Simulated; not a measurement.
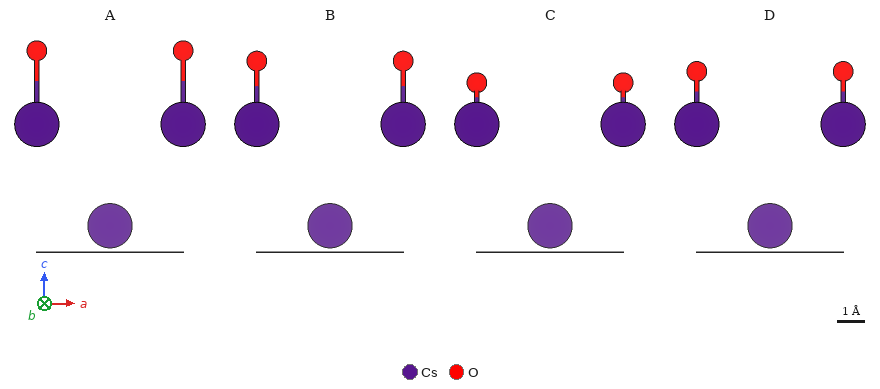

4 geometries from one constrained relaxation of a slab of composition Cs2O (cut from the I4/mmm phase), in shuffled order. The picture is a ball-and-stick view of the cell of the calculation, outlined in the plane, without the vacuum, seen along the b axis.

Case: O over the place (0/4, 1/4) of the surface cell, its height relaxed. The slab is the (1 1 0) face of Cs with O on it. 2 atoms are held fixed.

Method: DFT PBE, scalar-relativistic, plane waves, PAW. Settings: plane-wave cutoff 420 eV; k-point mesh 5 × 5 × 1; occupations gaussian; smearing width 0.1 eV; no spin polarisation; dipole correction; atoms relaxed in a fixed cell; force threshold 0.02 eV/Å; at most 25 steps.

**Order the frames from highest to lowest energy.**

A, B, D, C. They are steps 0, 2, 4, 8, at +1.142 eV per cell of the calculation, +0.646 eV per cell of the calculation, +0.214 eV per cell of the calculation relative to the last. The largest move is that of the O atom, 1.21 Å along the normal (−c). Cs stays in place. The cell stays as it was. Near-neighbour distances that change, for instance: Cs–O 3.105 → 2.093 Å. The energy falls by 1.142 eV per cell of the calculation in 7 accepted moves (8 points after the start). The largest force component left free by the constraints goes from 1.2 to 0.0024 eV/Å. The line search rejected the trial step at point 7 of the run, counted from 0. The run took roughly 2.5 core-minutes on a shared host.

Limits of the set-up: the periodic images lie only 5.5 Å apart, so the values are limited by the cell's size.
